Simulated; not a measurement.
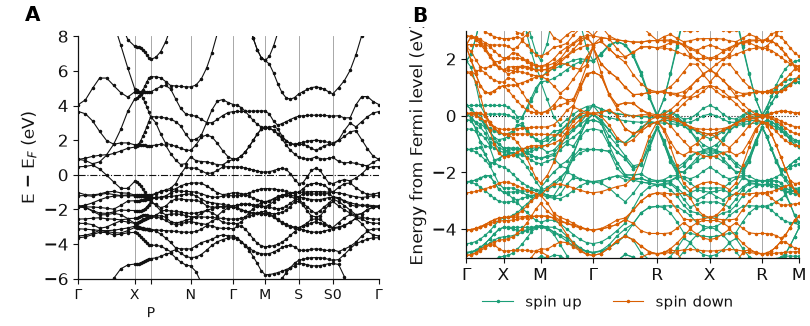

Two computed band structures (energies from the Fermi level, put mid-gap where there is a gap).

Match each plot to its system.
1. Mn₃Pt, space group Pm-3m, 4 atoms in the cell; PBE, the program
2. TaNi₂, space group I4/mmm, 3 atoms in the cell; PBE, the program

A is 2 (TaNi₂: metal, path Γ–X–P–N–Γ–M–S–S0–Γ); B is 1 (Mn₃Pt: metal, path Γ–X–M–Γ–R–X–R–M).

Of two timed runs behind this (inputs of 3 to 4 atoms), the shorter needed 3.3 min of wall time and the longer 3.5 min, on one thread (processor not recorded). The program was a development build.
